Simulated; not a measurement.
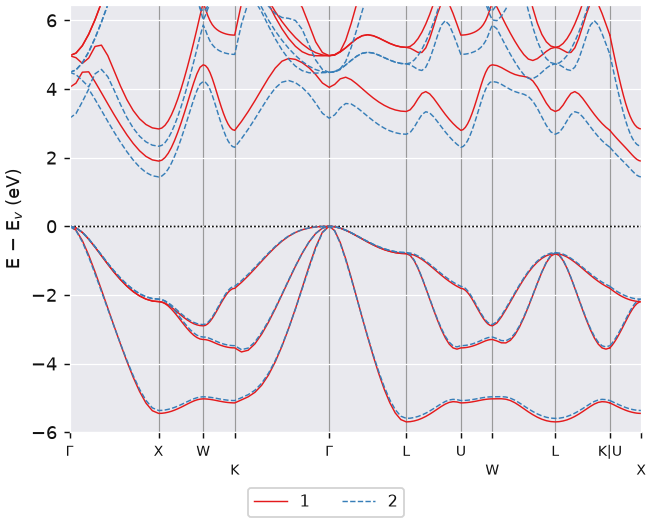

Band structures of zincblende AlP, space group F-43m (No. 216), 2 atoms in the primitive cell (cubic a = 5.451 Å), by two methods on the same cell. Each is counted from its own valence-band top.

Which curve is which? The methods: LDA, r2SCAN.

1 is r2SCAN; 2 is LDA. r2SCAN gives a gap of 1.90 eV along the path and LDA gives a gap of 1.44 eV along the path.

Settings. r2SCAN: built-in PAW, no spin polarisation, no spin-orbit coupling, 8×8×8 k mesh, 500 eV cutoff, Fermi-Dirac smearing of 0.05 eV. LDA: built-in PAW, no spin polarisation, no spin-orbit coupling, 8×8×8 k mesh, 420 eV cutoff, Fermi-Dirac smearing of 0.05 eV.

Bands are joined in order of energy. The PAW data sets were made with another functional. LDA, GGA and most meta-GGA functionals understate gaps.

Time and hardware: of two timed runs behind this (inputs of 2 atoms), the shorter took 3.5 s of wall time and the longer 6.1 s, on 1 to 2 threads of AMD EPYC 7R43 (Zen 3) or Intel Xeon at 2.3 GHz. The hosts were shared with other jobs. The program was a development build.
